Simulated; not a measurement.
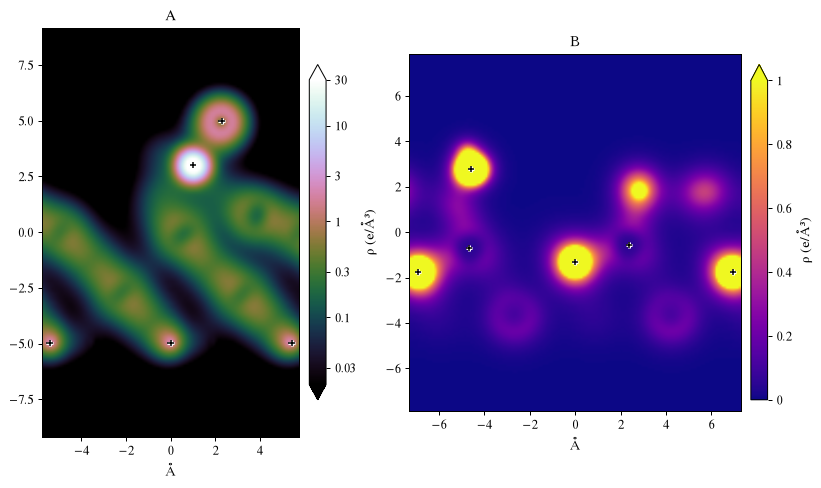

The valence charge density (pseudo) of 2 systems, each on a plane through atoms (crosses mark nuclei in the plane).

These are results of an electronic-structure code, DFT PBE-D3(BJ), scalar-relativistic, plane waves, PAW, not measurements.

System 1: Al8As8HO (slab), the (11̄0) plane of the calculation cell, a cut from vacuum to vacuum. Computed without spin polarisation; PAW files of the earlier set (soft_1).

System 2: HfSi20H8Cl3 (slab), the (11̄0) plane of the calculation cell, a cut from vacuum to vacuum. Relaxed with some atoms or directions held in place (force components of up to 0.6 eV/Å remain); PAW files of the earlier set (soft_1); the program warned that a starting moment wasn't kept; spin-polarised, but the moments vanished.

```xyz
32
Lattice="7.6792 0.0000 0.0000 0.0000 7.6792 0.0000 0.0000 0.0000 19.2197" Properties=species:S:1:pos:R:3 pbc="T T T"
H     3.1438    0.0000    1.0000
H     0.6958    0.0000    1.0000
H     6.9834    0.0000    1.0000
H     4.5354    0.0000    1.0000
H     3.1438    3.8396    1.0000
H     0.6958    3.8396    1.0000
H     6.9834    3.8396    1.0000
H     4.5354    3.8396    1.0000
Si    1.9198    0.0000    1.8655
Si    5.7594    0.0000    1.8655
Si    1.9198    3.8396    1.8655
Si    5.7594    3.8396    1.8655
Si    1.9067    1.9189    3.1609
Si    5.7795    1.9274    3.1668
Si    1.9162    5.7596    3.2558
Si    5.7638    5.7519    3.2595
Si    0.0072    1.9015    4.5059
Si    3.8391    1.9362    4.4250
Si    0.0026    5.7366    4.6631
Si    3.8376    5.7966    4.6358
Si    0.0198    0.0435    5.9354
Si    3.7894    0.1293    5.8655
Si    0.0157    3.7603    5.9858
Si    3.7863    3.7954    5.8699
Si    1.9011    0.5362    7.2043
Si    5.7604    0.6190    7.1542
Si    1.9598    2.9155    7.0377
Si    5.6986    2.9252    6.7463
Cl    3.9712    6.1173    9.4834
Cl    2.2911    3.1848    9.1594
Cl    4.6947    1.6837   10.9504
Hf    3.9032    0.6874    8.9820
```

Question: Match each panel to its system.

Answer: Panel A is system 2, HfSi20H8Cl3: the plane holds H, Cl and Hf. Panel B is system 1, Al8As8HO: the plane holds As, Al and O. Al–As (2.49 Å): ρ at the midpoint is about 0.45 e/Å³.

Run times: of two timed runs behind this (PBE-D3(BJ) relaxation; inputs of 18 to 32 atoms), the shorter needed 7.6 min of wall time and the longer 17 min, on 4 threads of Arm Neoverse V2. Launch command: `dft run input.yaml --threads 4 --pin off --max-ram 10240MiB --backend cpu --events-out ev --progress --plain --runs-dir out`. The hosts were shared, so the times are rough. The program was a development build.
